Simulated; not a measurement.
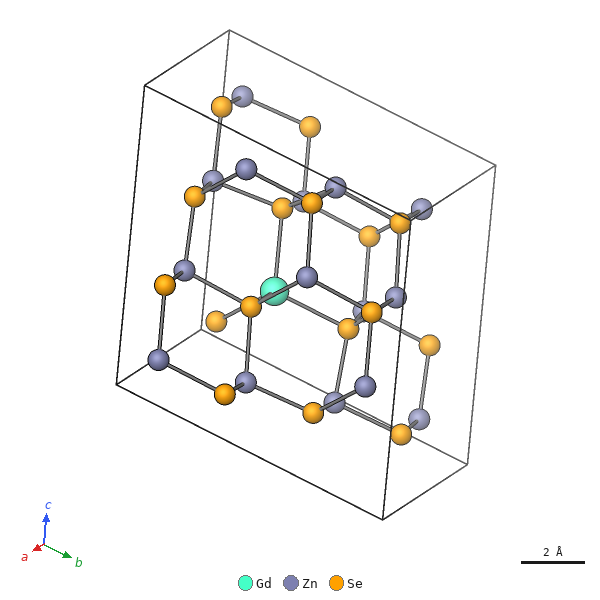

Ball-and-stick drawing of the structure, looking slightly off an axis. Lines trace the edges of the supercell. The host is ZnSe, in a cell of 32 sites, and the cell carries a charge of +1.

Question: Identify the point defect.

Answer: Gadolinium on a zinc site (a substitutional impurity). It is bonded to four Se in a tetrahedral arrangement at about 2.7 Å.

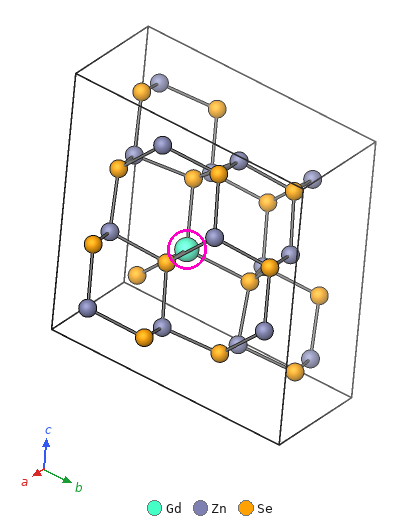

The same cell with a ring at the defect's site.

The atoms were relaxed in the host's cell with the program, DFT PBEsol, scalar-relativistic, plane waves, PAW.

Timing: the PBEsol relaxation behind this (32 atoms in its input) took 2 min (wall time) on 8 threads of Arm Neoverse V1, with a peak memory of 4 GiB. The machine was shared with other jobs. The program was a development build.
